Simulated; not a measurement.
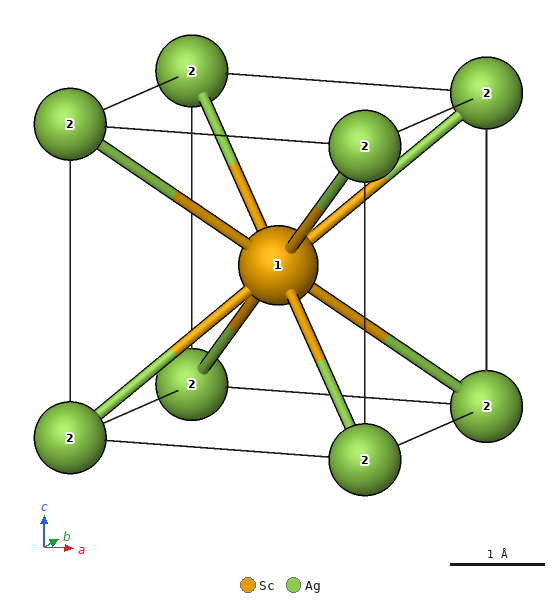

This is a symmetric starting cell of ScAg. The picture is a ball-and-stick view of the cell of the calculation, seen slightly off an axis.

These are results of DFT PBEsol, scalar-relativistic, plane waves, PAW, not measurements. (plane-wave cutoff 420 eV; k-point mesh 12 × 12 × 12; occupations gaussian; smearing width 0.1 eV; no spin polarisation)

Now this is done to it. All lengths are scaled by +0.8 % (volume +2.4 %), the atoms keeping their fractional coordinates. No relaxation follows. The starting cell wasn't computed here and needn't be at equilibrium, so pressure and forces aren't due to the change alone.

What does the calculation give for the changed structure?

The pressure is −4.1 GPa (not all of it need come from the change, since the unchanged cell can be under pressure at this level too). All forces vanish by symmetry. Some distances before and after: Ag–Sc 2.955 → 2.978 Å. The space group stays Pm-3m (No. 221).

Cost: the PBEsol single point behind this (2 atoms in its input) took 12 s (wall time) on one thread (processor not recorded). The command was `dft run input.yaml --threads 1 --pin off --max-ram 1331MiB --backend cpu --events-out ev --progress --plain --runs-dir out`. The program was a development build.
